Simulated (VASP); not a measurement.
Run report: BeTe, geometry relaxation (part 2 of 2)

Continued. System: BeTe (F-43m, 2 atoms in the cell). Method: Kohn-Sham DFT of a periodic cell, PBEsol, VASP PAW PBE potentials, recommended, no spin polarisation (VASP 6.6.1); cutoff 600 eV, 8×8×8 k-mesh, Gaussian smearing of 0.03 eV. The structure derives from an entry of the Crystallography Open Database.

Geometry of the input (Å; fractional positions):
```
0.0000  2.7700  2.7700
2.7700  0.0000  2.7700
2.7700  2.7700  0.0000
Be 0.0000  0.0000  0.0000
Te 0.2500  0.2500  0.2500
```

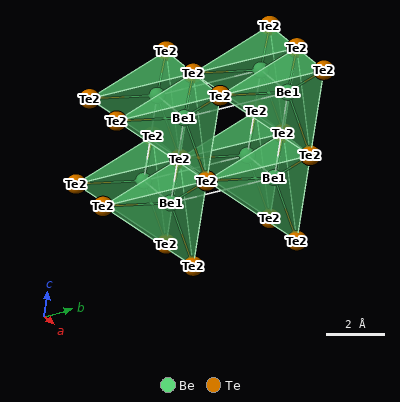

Fig. 1: The geometry at step 1 of the log (polyhedral view of the cell of the calculation, seen slightly off an axis; polyhedra are completed across the faces of the cell; atoms are numbered from 1 in the order of the input).

## Parts of OUTCAR, continued
```
   k-points           NKPTS =     29   k-points in BZ     NKDIM =     29   number of bands    NBANDS=      8
   number of dos      NEDOS =    301   number of ions     NIONS =      2
   total plane-waves  NPLWV =  32768
   dimension x,y,z NGX =    32 NGY =   32 NGZ =   32
   dimension x,y,z NGXF=    64 NGYF=   64 NGZF=   64
   ions per type =               1   1
   NGX,Y,Z   is equivalent  to a cutoff of  13.58, 13.58, 13.58 a.u.
   NGXF,Y,Z  is equivalent  to a cutoff of  27.16, 27.16, 27.16 a.u.
 SYSTEM =  unknown system
   PREC   = accura    normal or accurate (medium, high low for compatibility)
   ISTART =      0    job   : 0-new  1-cont  2-samecut
   ICHARG =      2    charge: 1-file 2-atom 10-const
   ISPIN  =      1    spin polarized calculation?
   LNONCOLLINEAR =      F non collinear calculations
   LSORBIT =      F    spin-orbit coupling
   LASPH  =      T    aspherical Exc in radial PAW
   ENCUT  =  600.0 eV  44.10 Ry    6.64 a.u.   7.82  7.82  7.82*2*pi/ulx,y,z
   NELM   =     80;   NELMIN=  2; NELMDL= -5     # of ELM steps
   EDIFF  = 0.1E-05   stopping-criterion for ELM
   LREAL  =      F    real-space projection
   EDIFFG = -.1E-01   stopping-criterion for IOM
   NSW    =     90    number of steps for IOM
   IBRION =      2    ionic relax: 0-MD 1-quasi-New 2-CG
   NFREE  =      1    steps in history (QN), initial steepest desc. (CG)
   ISIF   =      3    stress and relaxation
   ISYM   =      2    0-nonsym 1-usesym 2-fastsym
   POTIM  = 0.5000    time-step for ionic-motion
   TEBEG  =    0.0;   TEEND  =   0.0 temperature during run
   PSTRESS=    0.0 pullay stress
   NELECT =       8.0000    total number of electrons
   NUPDOWN=      -1.0000    fix difference up-down
   EMIN   =  10.00;   EMAX   =-10.00  energy-range for DOS
   EFERMI =   0.00;   METHOD = LEGACY
   ISMEAR =     0;   SIGMA  =   0.03  broadening in eV -4-tet -1-fermi 0-gaus
   EFERMI_NEDOS =   21; number of points for ismear=-14 and -15
   IALGO  =     38    algorithm
   IMIX   =      4    mixing-type and parameters
     AMIX     =   0.40;   BMIX     =  1.00
     AMIX_MAG =   1.60;   BMIX_MAG =  1.00
  volume/ion in A,a.u.               =      21.25       143.43
  Fermi-wavevector in a.u.,A,eV,Ry     =   0.938170  1.772885 11.975354  0.880164
  Thomas-Fermi vector in A             =   2.065355
   LORBIT       =      0    0 simple, 1 ext, 2 COOP (PROOUT), +10 PAW based schemes
   GGA     = PS    functional components
   LHFCALC =     F    Hartree Fock is set to
   AEXX    =    0.0000 exact exchange contribution
   IVDW    =     0    specifies the selected vdW correction
   LEPSILON=     F    determine dielectric tensor
   LRPA    =     F    only Hartree local field effects (RPA)
 conjugate gradient relaxation of ions
 non-spin polarized calculation
 Gauss-broadening in eV      SIGMA  =   0.03
  energy-cutoff  :      600.00
  volume of cell :       42.51
 maximum number of plane-waves:      1433
   NGX = 15   NGY = 15   NGZ = 15

--------------------------------------- Ionic step        1  -------------------------------------------

 number of electron       8.0000000 magnetization

 Free energy of the ion-electron system (eV)
  ---------------------------------------------------
  ext. energy  EPLUGINS =         0.00000000
  ---------------------------------------------------
  free energy    TOTEN  =        -8.20301244 eV

  energy without entropy =       -8.20301244  energy(sigma->0) =       -8.20301244

------------------------ aborting loop because EDIFF is reached ----------------------------------------

  FORCE on cell =-STRESS in cart. coord.  units (eV):
  Direction    XX          YY          ZZ          XY          YZ          ZX
  --------------------------------------------------------------------------------------
  -------------------------------------------------------------------------------------
  Total        0.6733605      0.6733605      0.6733605      0.0000000     -0.0000000      0.0000000
  in kB       25.3798437     25.3798437     25.3798437      0.0000000     -0.0000000      0.0000000
  external PRESSURE =      25.3798437 kB  Pullay stress =       0.0000000 kB

 VOLUME and BASIS-vectors are now :
 -----------------------------------------------------------------------------
  energy-cutoff  :      600.00
  volume of cell :       42.51
      direct lattice vectors                 reciprocal lattice vectors
     0.000000000  2.770000000  2.770000000    -0.180505415  0.180505415  0.180505415
     2.770000000  0.000000000  2.770000000     0.180505415 -0.180505415  0.180505415
     2.770000000  2.770000000  0.000000000     0.180505415  0.180505415 -0.180505415

 POSITION                                       TOTAL-FORCE (eV/Angst)
 -----------------------------------------------------------------------------------
      0.00000      0.00000      0.00000         0.000000      0.000000      0.000000
      1.38500      1.38500      1.38500        -0.000000     -0.000000     -0.000000
 -----------------------------------------------------------------------------------
    total drift:                                0.000000      0.000000      0.000000

  FREE ENERGIE OF THE ION-ELECTRON SYSTEM (eV)
  ---------------------------------------------------
  free  energy   TOTEN  =        -8.2030124434 eV

  energy  without entropy=       -8.2030124434  energy(sigma->0) =       -8.20301244

--------------------------------------- Ionic step        2  -------------------------------------------

 number of electron       8.0000000 magnetization

------------------------ aborting loop because EDIFF is reached ----------------------------------------

  FORCE on cell =-STRESS in cart. coord.  units (eV):
  Direction    XX          YY          ZZ          XY          YZ          ZX
  --------------------------------------------------------------------------------------
  -------------------------------------------------------------------------------------
  Total       -0.1534729     -0.1534729     -0.1534729      0.0000000     -0.0000000      0.0000000
  in kB       -5.5116426     -5.5116426     -5.5116426      0.0000000     -0.0000000      0.0000000
  external PRESSURE =      -5.5116426 kB  Pullay stress =       0.0000000 kB

 VOLUME and BASIS-vectors are now :
 -----------------------------------------------------------------------------
  energy-cutoff  :      600.00
  volume of cell :       44.61
      direct lattice vectors                 reciprocal lattice vectors
    -0.000000000  2.814991309  2.814991309    -0.177620442  0.177620442  0.177620442
     2.814991309 -0.000000000  2.814991309     0.177620442 -0.177620442  0.177620442
     2.814991309  2.814991309  0.000000000     0.177620442  0.177620442 -0.177620442

 POSITION                                       TOTAL-FORCE (eV/Angst)
 -----------------------------------------------------------------------------------
      2.81499     -0.00000      2.81499        -0.000000     -0.000000     -0.000000
      1.40750      1.40750      1.40750         0.000000      0.000000      0.000000
 -----------------------------------------------------------------------------------
    total drift:                                0.000000      0.000000      0.000000

  FREE ENERGIE OF THE ION-ELECTRON SYSTEM (eV)
  ---------------------------------------------------
  free  energy   TOTEN  =        -8.2152017936 eV

  energy  without entropy=       -8.2152017936  energy(sigma->0) =       -8.21520179

--------------------------------------- Ionic step        3  -------------------------------------------

 number of electron       8.0000000 magnetization

 Free energy of the ion-electron system (eV)
  ---------------------------------------------------
  ext. energy  EPLUGINS =         0.00000000
  ---------------------------------------------------
  free energy    TOTEN  =        -8.21593460 eV

  energy without entropy =       -8.21593460  energy(sigma->0) =       -8.21593460

 E-fermi :   5.2756     XC(G=0):  -9.2428     alpha+bet :-10.9910

 val. band max:        5.1216490193   @ k =   0.0000   0.0000   0.0000
 cond. band min:       6.9495463527   @ k =   0.5000   0.5000   0.0000
 fundamental gap:      1.8278973334
 Fermi energy:         5.2756464452

 k-point     1 :       0.0000    0.0000    0.0000
  band No.  band energies     occupation
      1      -7.2807      2.00000
      2       5.1216      2.00000
      3       5.1216      2.00000
      4       5.1216      2.00000
      5       8.7120      0.00000
      6       8.7120      0.00000
      7       8.7120      0.00000
      8       8.9299      0.00000

 k-point     2 :       0.1250    0.0000    0.0000
  band No.  band energies     occupation
      1      -7.1304      2.00000
      2       3.7789      2.00000
      3       4.8809      2.00000
      4       4.8809      2.00000
      5       8.6368      0.00000
      6       9.0614      0.00000
      7       9.0614      0.00000
      8      10.2431      0.00000

 k-point     3 :       0.2500    0.0000    0.0000
  band No.  band energies     occupation
      1      -6.7148      2.00000
      2       1.7404      2.00000
      3       4.4345      2.00000
      4       4.4345      2.00000
      5       8.4161      0.00000
      6       9.5915      0.00000
      7       9.5915      0.00000
      8      12.1508      0.00000

 k-point     4 :       0.3750    0.0000    0.0000
  band No.  band energies     occupation
      1      -6.1837      2.00000
      2       0.1288      2.00000
      3       4.0925      2.00000
      4       4.0925      2.00000
      5       8.2445      0.00000
      6       9.7107      0.00000
      7       9.7107      0.00000
      8      12.8479      0.00000

 k-point     5 :       0.5000    0.0000    0.0000
  band No.  band energies     occupation
      1      -5.9050      2.00000
      2      -0.5212      2.00000
      3       3.9700      2.00000
      4       3.9700      2.00000
      5       8.1837      0.00000
      6       9.6732      0.00000
      7       9.6732      0.00000
      8      12.7842      0.00000

 [... the levels of 18 k-points are left out ...]

 k-point    24 :      -0.3750    0.2500    0.1250
  band No.  band energies     occupation
      1      -5.6594      2.00000
      2      -0.0873      2.00000
      3       2.1698      2.00000
      4       3.1730      2.00000
      5       9.2598      0.00000
      6       9.4712      0.00000
      7      11.8103      0.00000
      8      12.8709      0.00000

 [... further k-points ...]

------------------------ aborting loop because EDIFF is reached ----------------------------------------

  FORCE on cell =-STRESS in cart. coord.  units (eV):
  Direction    XX          YY          ZZ          XY          YZ          ZX
  --------------------------------------------------------------------------------------
  -------------------------------------------------------------------------------------
  Total        0.0005010      0.0005010      0.0005010     -0.0000000     -0.0000000      0.0000000
  in kB        0.0181636      0.0181636      0.0181636     -0.0000000     -0.0000000      0.0000000
  external PRESSURE =       0.0181636 kB  Pullay stress =       0.0000000 kB

 VOLUME and BASIS-vectors are now :
 -----------------------------------------------------------------------------
  energy-cutoff  :      600.00
  volume of cell :       44.19
      direct lattice vectors                 reciprocal lattice vectors
    -0.000000000  2.806135013  2.806135013    -0.178181020  0.178181020  0.178181020
     2.806135013 -0.000000000  2.806135013     0.178181020 -0.178181020  0.178181020
     2.806135013  2.806135013  0.000000000     0.178181020  0.178181020 -0.178181020

 POSITION                                       TOTAL-FORCE (eV/Angst)
 -----------------------------------------------------------------------------------
      0.00000      0.00000      0.00000        -0.000000     -0.000000     -0.000000
      1.40307      1.40307      1.40307         0.000000      0.000000      0.000000
 -----------------------------------------------------------------------------------
    total drift:                                0.000000      0.000000      0.000000

  FREE ENERGIE OF THE ION-ELECTRON SYSTEM (eV)
  ---------------------------------------------------
  free  energy   TOTEN  =        -8.2159345964 eV

  energy  without entropy=       -8.2159345964  energy(sigma->0) =       -8.21593460

 reached required accuracy - stopping structural energy minimisation
```

## CONTCAR
```
BeTe
   1.00000000000000
    -0.0000000000000000    2.8061350129167772    2.8061350129167772
     2.8061350129167772   -0.0000000000000000    2.8061350129167772
     2.8061350129167772    2.8061350129167772    0.0000000000000000
  Be              Te
     1     1
Direct
     0.0000000000000000    0.0000000000000000    0.0000000000000000
     0.2500000000000000    0.2500000000000000    0.2500000000000000

  0.00000000E+00  0.00000000E+00  0.00000000E+00
  0.00000000E+00  0.00000000E+00  0.00000000E+00
```

## Trajectory as extended XYZ (Å, eV, eV/Å), 3 frames, from step=0 to step=2
```
2
Lattice="0.0000 2.7700 2.7700 2.7700 0.0000 2.7700 2.7700 2.7700 0.0000" Properties=species:S:1:pos:R:3:forces:R:3 step=0 energy=-8.20301
Be    0.0000    0.0000    0.0000    0.0000   0.0000   0.0000
Te    1.3850    1.3850    1.3850    0.0000   0.0000   0.0000
2
Lattice="-0.0000 2.8150 2.8150 2.8150 -0.0000 2.8150 2.8150 2.8150 0.0000" Properties=species:S:1:pos:R:3:forces:R:3 step=1 energy=-8.21520
Be    2.8150    0.0000    2.8150    0.0000   0.0000   0.0000
Te    1.4075    1.4075    1.4075    0.0000   0.0000   0.0000
2
Lattice="-0.0000 2.8061 2.8061 2.8061 -0.0000 2.8061 2.8061 2.8061 0.0000" Properties=species:S:1:pos:R:3:forces:R:3 step=2 energy=-8.21593
Be    0.0000    0.0000    0.0000    0.0000   0.0000   0.0000
Te    1.4031    1.4031    1.4031    0.0000   0.0000   0.0000
```

## Results in brief

| quantity | value |
| --- | --- |
| outcome | converged |
| space group (tolerance 0.01 Å) | F-43m (216) |
| electrons treated | 8 |
| free energy | −8.2159 eV |
| Fermi energy | 5.276 eV |
| gap on the k-point mesh | 1.83 eV |
| pressure | 0.00 GPa |
| final volume | 44.19 Å³ |
| largest force (length of the vector) at the end | under 0.001 eV/Å |
| final cell | a = 3.968 Å, b = 3.968 Å, c = 3.968 Å, α = 60.00°, β = 60.00°, γ = 60.00° |
| hardware | 1 thread of Intel Xeon (Granite Rapids), 192 GiB of memory available, shared host |
| wall time | 11 s |
| peak memory | 0.18 GiB |
